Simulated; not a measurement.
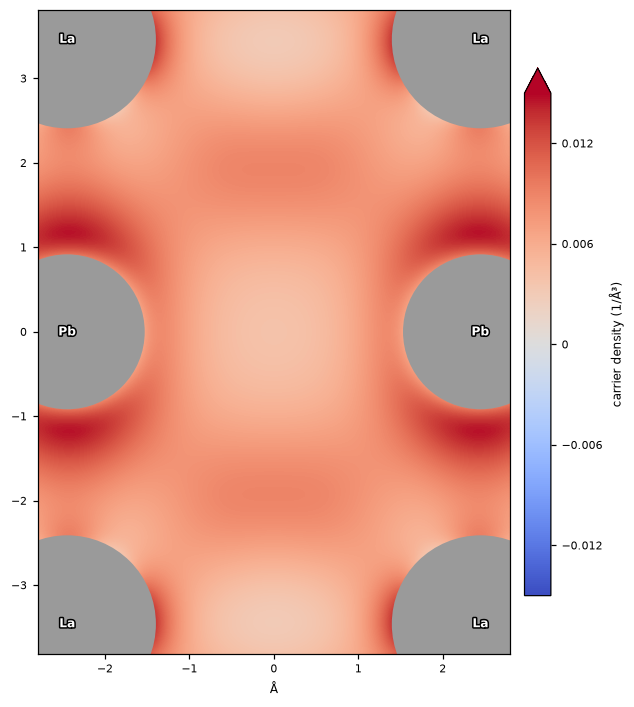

Figure. LaPb3. Where the extra electron sits when 0.2 electron is added to the 4-atom cell of the calculation (uniform compensating background, atoms fixed); the change of density for each carrier, counted positive where the carrier is: a map on the (101) plane of the conventional cell, with grey discs over the atomic cores. Cores are masked to 1.0 Å (La) and 0.9 Å (Pb).

Space group Pm-3m; the calculation finds a residual pressure of about 3 GPa at this fixed cell.

Method: DFT PBE, scalar-relativistic, plane waves, PAW.

In a PAW calculation such maps are meaningful between the atoms, not at the nuclei.

Question: Where does the doped charge go?

Answer: The added electron is spread through the whole cell, and no element is preferred much beyond its share of the volume; the electrons' screening of the uniform background evens it out.
- Over the whole cell, outside the cores, it is densest 1.2 Å from a lead nucleus.
- The counter-flow of charge adds up to under 0.1 e for each carrier.
- These are shares of the net change, screening included; the states that take the carrier can be more concentrated.

Time and hardware: two timed runs behind this (inputs of 4 atoms) took 22 s of wall time each, on one thread of Arm Neoverse V1. Launch command: `dft run input.yaml --threads 1 --pin off --max-ram 2560MiB --backend cpu --events-out ev --progress --plain --runs-dir out`. The hosts were shared, so the times are rough. The program was a development build.
